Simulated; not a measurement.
# Calculations on SrMg2Sb2 and related structures

**1. Relaxation**

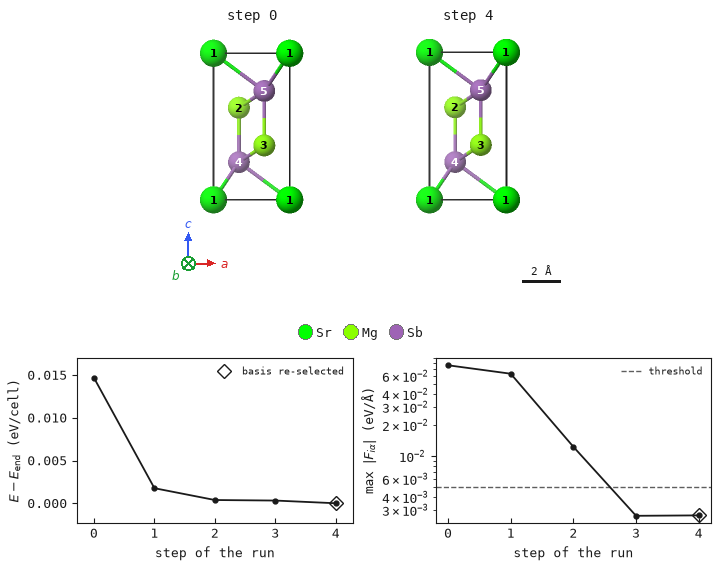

First and last geometry of a relaxation of a crystal of SrMg$_{2}$Sb$_{2}$ (set up in P-3m1), with the history of the run. Style: ball-and-stick. Shown: the cell of the calculation, along the b axis.

Level of theory: DFT PBE, scalar-relativistic, plane waves, PAW. Set-up: plane-wave cutoff 420 eV; k-point mesh 9 × 9 × 4; occupations gaussian; smearing width 0.02 eV; no spin polarisation; cell and atoms relaxed; force threshold 0.005 eV/Å; at most 80 steps.

Read the history and describe the run.

Answer. It converged. Over 3 accepted moves (4 points after the start) the energy falls by 14.7 meV per cell of the calculation. Largest force component: 0.076 eV/Å at the start, 0.0027 eV/Å at the end. The pressure goes from 1.12 to 0.01 GPa. At 1 point the geometry stayed and the basis and grid were re-selected for the new cell (energy shift of 0.3 meV per cell of the calculation at most each time). The largest moves relative to the cell, 0.009 Å, are those of Mg2 and Mg3. Mg2 goes along −c. Largest moves by element: Mg 0.009 Å, Sb 0.007 Å. Sr stays in place. The drawn cell changes as follows: a = b 4.700 → 4.747 Å (+1.0 %), c 7.830 → 7.879 Å (+0.6 %); the volume changes by +2.6 %. Among the contacts that change: Mg2–Sb5 2.857 → 2.889 Å, Sr1–Sb4 3.379 → 3.404 Å, Mg2–Sb4 2.909 → 2.925 Å. The space group stays P-3m1 (No. 164). The run took about 30 core-seconds on a shared host.

**2. Relaxation**

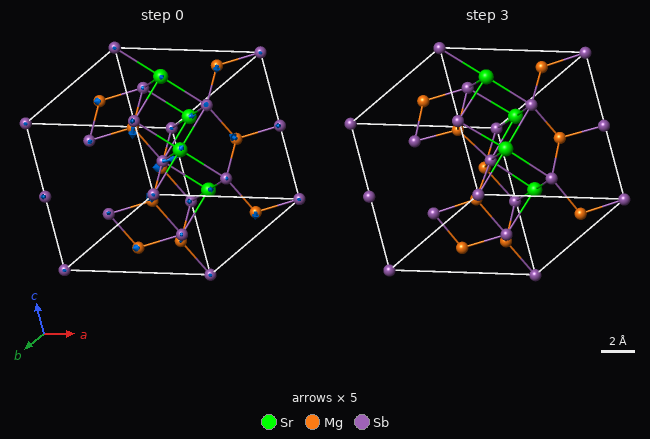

The structure of a defect cell of composition Sr₄Mg₇Sb₈ (cell charge −2) before (left) and after (right) a relaxation, at one scale. The blue arrows give the displacements, magnified 5 times.

A ball-and-stick model of the cell of the calculation (origin shifted), seen from a free direction.

Case: Mg vacancy, atoms relaxed.

Computed with DFT PBE, scalar-relativistic, plane waves, PAW.

The input:
```yaml
crystal:
  lattice:
    - [-2.3733958886, 4.1108422656, -7.8786605266]
    - [-2.3733958886, 4.1108422656, 7.8786605266]
    - [9.4935835546, 0.0, 0.0]
  atoms:
    - { symbol: Sr, position: [0.0, 0.0, 0.0] }
    - { symbol: Sr, position: [0.5, 0.5, 0.0] }
    - { symbol: Sr, position: [0.0, 0.0, 0.5] }
    - { symbol: Sr, position: [0.5, 0.5, 0.5] }
    - { symbol: Mg, position: [0.5195744745, 0.1470921921, 0.1666666667] }
    - { symbol: Mg, position: [0.0195744745, 0.6470921921, 0.6666666667] }
    - { symbol: Mg, position: [0.5195744745, 0.1470921921, 0.6666666667] }
    - { symbol: Mg, position: [0.9804255255, 0.3529078079, 0.3333333333] }
    - { symbol: Mg, position: [0.4804255255, 0.8529078079, 0.3333333333] }
    - { symbol: Mg, position: [0.9804255255, 0.3529078079, 0.8333333333] }
    - { symbol: Mg, position: [0.4804255255, 0.8529078079, 0.8333333333] }
    - { symbol: Sb, position: [0.2052012007, 0.461465466, 0.1666666667] }
    - { symbol: Sb, position: [0.7052012007, 0.961465466, 0.1666666667] }
    - { symbol: Sb, position: [0.2052012007, 0.461465466, 0.6666666667] }
    - { symbol: Sb, position: [0.7052012007, 0.961465466, 0.6666666667] }
    - { symbol: Sb, position: [0.7947987993, 0.538534534, 0.3333333333] }
    - { symbol: Sb, position: [0.2947987993, 0.038534534, 0.3333333333] }
    - { symbol: Sb, position: [0.7947987993, 0.538534534, 0.8333333333] }
    - { symbol: Sb, position: [0.2947987993, 0.038534534, 0.8333333333] }
total_charge: -2
basis:
  ecutwfc: 420
kpoints:
  mp_grid: { grid: [4, 4, 4] }
hamiltonian:
  xc: pbe
scf:
  occupations: { method: gaussian, width: 0.05 }
output:
  forces: true
  stress: true
  eigenvalues: true
  write_density: true
  write_potential: true
  elf: true
  volumetric_format: npy
relax:
  adjacent_minimum: "off"
  f_tol: 0.02
  max_steps: 50
```

Command:
```bash
dft run input.yaml --threads 4 --pin off --max-ram 9216MiB --backend cpu --events-out ev --progress --plain --runs-dir out
```

> What changed between the two?

Sb12 moves most: 0.21 Å along [1 −1 0]. By element the largest moves are Sb 0.21 Å, Mg 0.17 Å, Sr 0.09 Å. The cell doesn't change. Some distances before and after: Mg8–Sb13 2.889 → 2.972 Å, Sr4–Sb14 3.404 → 3.486 Å, Sr1–Sb15 3.404 → 3.482 Å, Sr1–Sb12 3.404 → 3.332 Å. Bond angles that change, for instance: Sr1–Sb12–Mg9 162.1° → 170.5°, Sb12–Mg8–Sb16 108.5° → 116.9°, Sr4–Sb12–Mg10 162.1° → 170.0°. Over 3 geometry steps the energy falls by 0.328 eV per cell of the calculation. The largest force component goes from 0.43 to 0.012 eV/Å.

Limits of the set-up: the cell is charged, on a uniform background, and energies carry no finite-size correction.

**3. Path**

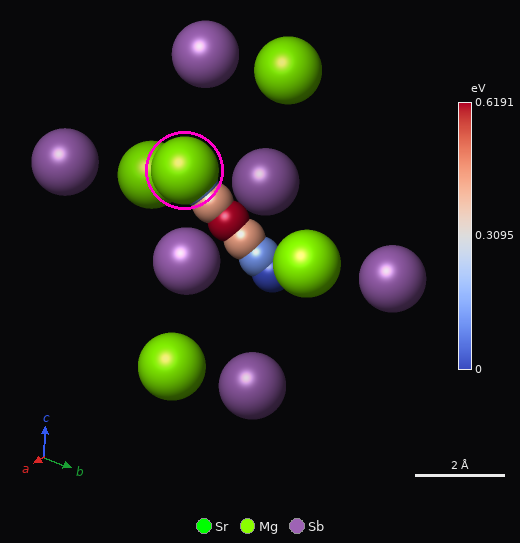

A search for the minimum-energy path of a defect cell of composition Sr$_{4}$Mg$_{7}$Sb$_{8}$ (cell charge −2) with a Mg vacancy (19 atoms in the cell) by the nudged elastic band. Images are numbered from 0 (start) to 6 (end). The start is drawn whole; smaller spheres mark the moving atoms (Mg) in the later images, joined by lines and coloured by the energy of the image relative to the start. Style: spheres-only. Shown: the atoms within 4.5 Å of the middle of the path, slightly off an axis. The moving atom is ringed, with any periodic copies.

The calculation used an electronic-structure code, DFT PBE, scalar-relativistic, plane waves, PAW.

Input
```yaml
crystal:
  lattice:
    - [-2.3733958886, 4.1108422656, -7.8786605266]
    - [-2.3733958886, 4.1108422656, 7.8786605266]
    - [9.4935835546, 0.0, 0.0]
  atoms:
    - { symbol: Sr, position: [0.0013312331, -0.0065424394, 0.0031279118] }
    - { symbol: Sr, position: [0.5096703512, 0.5017966787, 0.0031279118] }
    - { symbol: Sr, position: [-0.0006669339, -0.0047573709, 0.4945756951] }
    - { symbol: Sr, position: [0.5055726392, 0.4940676277, 0.4996402669] }
    - { symbol: Mg, position: [0.5200173779, 0.1591048286, 0.1791222065] }
    - { symbol: Mg, position: [0.0044877642, 0.6382158553, 0.6607716609] }
    - { symbol: Mg, position: [0.5225558055, 0.1562838967, 0.6607716609] }
    - { symbol: Mg, position: [0.9870567733, 0.3684028942, 0.3250109386] }
    - { symbol: Mg, position: [0.4566080444, 0.8379541654, 0.3250109386] }
    - { symbol: Mg, position: [0.9852575443, 0.3658432426, 0.851100787] }
    - { symbol: Mg, position: [0.4799819243, 0.851495122, 0.8314770463] }
    - { symbol: Sb, position: [0.2178081082, 0.4475326736, 0.1653407818] }
    - { symbol: Sb, position: [0.7024468988, 0.9667932539, 0.1692401527] }
    - { symbol: Sb, position: [0.2007911126, 0.4596713082, 0.6655980782] }
    - { symbol: Sb, position: [0.70592677, 0.9648069656, 0.6655980782] }
    - { symbol: Sb, position: [0.7997981509, 0.5433076169, 0.3314814468] }
    - { symbol: Sb, position: [0.2881738298, 0.0316832958, 0.3314814468] }
    - { symbol: Sb, position: [0.7973663863, 0.5414154002, 0.8387817865] }
    - { symbol: Sb, position: [0.2962417453, 0.0358327927, 0.832074538] }
total_charge: -2
basis:
  ecutwfc: 420
kpoints:
  mp_grid: { grid: [4, 4, 4] }
hamiltonian:
  xc: pbe
scf:
  occupations: { method: gaussian, width: 0.05 }
output:
  forces: true
neb:
  images: 5
  f_tol: 0.05
  max_iterations: 60
  order_check: false
  final_atoms:
    - { symbol: Sr, position: [0.0006669442, 0.0047573822, 0.0054243264] }
    - { symbol: Sr, position: [0.4944273645, 0.5059323548, 0.0003597193] }
    - { symbol: Sr, position: [-0.0013311876, 0.00654247, 0.4968720955] }
    - { symbol: Sr, position: [0.4903296255, 0.4982032831, 0.4968720955] }
    - { symbol: Mg, position: [0.5433919675, 0.1620458489, 0.174989051] }
    - { symbol: Mg, position: [0.0147424453, 0.6341567627, 0.648899208] }
    - { symbol: Mg, position: [0.520018104, 0.1485048568, 0.6685229607] }
    - { symbol: Mg, position: [1.0129432022, 0.6315970835, 0.174989051] }
    - { symbol: Mg, position: [0.4799826061, 0.8408951631, 0.3208777692] }
    - { symbol: Mg, position: [0.9955122454, 0.3617841452, 0.839228354] }
    - { symbol: Mg, position: [0.4774442088, 0.8437161086, 0.839228354] }
    - { symbol: Sb, position: [0.2002018477, 0.4566923888, 0.1685185472] }
    - { symbol: Sb, position: [0.7118261584, 0.9683166995, 0.1685185472] }
    - { symbol: Sb, position: [0.2026336067, 0.458584619, 0.6612182257] }
    - { symbol: Sb, position: [0.7037582623, 0.964167196, 0.6679254583] }
    - { symbol: Sb, position: [0.7821918708, 0.5524673435, 0.3346592142] }
    - { symbol: Sb, position: [0.2975531026, 0.0332067457, 0.3307598483] }
    - { symbol: Sb, position: [0.7992088721, 0.5403286924, 0.8344019205] }
    - { symbol: Sb, position: [0.2940732282, 0.0351930484, 0.8344019205] }
  climbing: immediate
```

Launched with:
```bash
dft run input.yaml --threads 4 --pin off --max-ram 9216MiB --backend cpu --events-out ev --progress --plain --runs-dir out
```

Q: Describe the path and its energy.

A: It is a vacancy jump: a nearby atom moves into the empty site and leaves its own site empty. A Mg atom travels furthest, 3.06 Å from end to end, along [0 3 −2], on a straight line. At the highest image its nearest neighbour (Sb) is 2.68 Å away, against 2.85 Å at the start, and the surrounding atoms stand up to 0.25 Å off the mean of their end positions. The two ends have the same energy, and the highest point, image 3, lies 0.62 eV above the start. The band converged in 4 iterations. The largest component of the band force went from 2 to 0.01 eV/Å. The climbing image converged on the top of the path. Its curvatures weren't checked.

Limits of the set-up: the cell is charged, on a uniform background, and energies carry no finite-size correction.

The run took roughly 60 core-minutes on a shared host.
